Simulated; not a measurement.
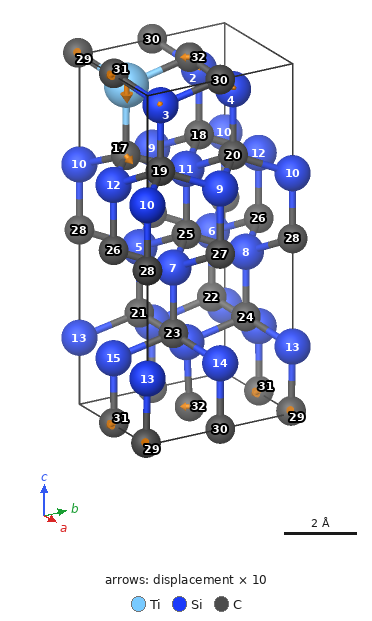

A relaxation of a defect cell of composition TiSi$_{15}$C$_{16}$ (cell charge −1). The starting structure is drawn; orange arrows show the displacements, 10 times their true length.

Style: ball-and-stick. Shown: the cell of the calculation, slightly off an axis.

Case: Ti on a Si site (b), charge -1, atoms relaxed at the host's cell.

Theory: DFT LDA, scalar-relativistic, plane waves, PAW. Settings: plane-wave cutoff 420 eV; k-point mesh 2 × 2 × 2; occupations gaussian; smearing width 0.01 eV; collinear spin; atoms relaxed in a fixed cell; force threshold 0.025 eV/Å; at most 45 steps.

### Describe the change and its energy.

After 4 geometry steps the energy has fallen by 59.7 meV per cell of the calculation. Largest force component: 0.7 eV/Å at the start, 0.0043 eV/Å at the end. The atom that moves furthest is the Ti atom (0.057 Å along [−1 0 −3]). By element the largest moves are Ti 0.057 Å, C 0.035 Å, Si 0.014 Å. The cell doesn't change. Some distances before and after: C–Ti 2.015 → 1.983 Å, C–Si 1.880 → 1.852 Å, C–Si 1.856 → 1.832 Å, C–Si 1.820 → 1.832 Å. Among the angles between lasting bonds that change: C–Ti–C 109.7° → 106.9°, C–Ti–C 109.2° → 112.0°, Ti–C–Si 107.3° → 109.8°. The run took 2 min on 4 threads of Intel(R) Xeon(R) Processor @ 2.50GHz (Skylake/Cascade Lake) (shared host), peak memory 1.4 GiB.

Limits of the set-up: the k-point mesh may be coarse for a cell with partly filled bands; the periodic images lie only 6.1 Å apart, so the values are limited by the cell's size; the cell is charged, on a uniform background, and energies carry no finite-size correction.
